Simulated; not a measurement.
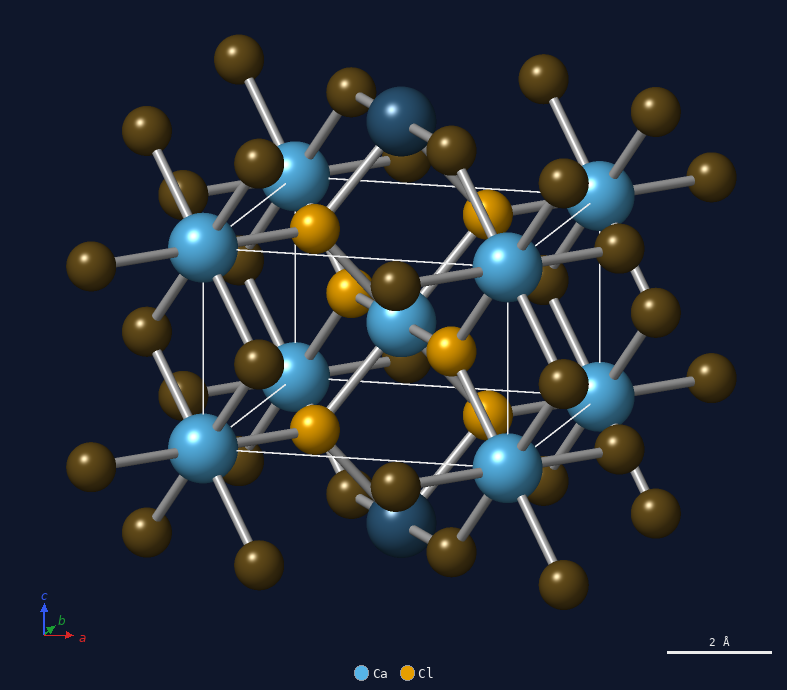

The figure gives a ball-and-stick picture of the atoms, viewed slightly off an axis. Thin lines show the conventional unit cell, with boundary atoms drawn in all their periodic places. Atoms just outside the outline that bond to atoms inside are added, in fainter colours.

- Chemical formula CaCl₂.
- It takes space group Pnnm (No. 58) on a primitive orthorhombic lattice.
- The cell has 6 atoms, namely 2 Ca, 4 Cl.
- Ca is surrounded by six Cl in an octahedral arrangement at about 2.7 Å. Cl is coordinated by three Ca at about 2.7 Å.
- The bonds build a three-dimensional framework.

It goes back to a structure as deposited in the Crystallography Open Database. It was relaxed with DFT LDA, scalar-relativistic, plane waves, PAW under a constraint or pressure on the cell, so some stress remains.

Cost: the LDA cell relaxation behind this (6 atoms in its input) took 61 s (wall time) on one thread of Arm Neoverse V1, with a peak memory of 0.43 GiB. The host was shared, and the program was a development build.
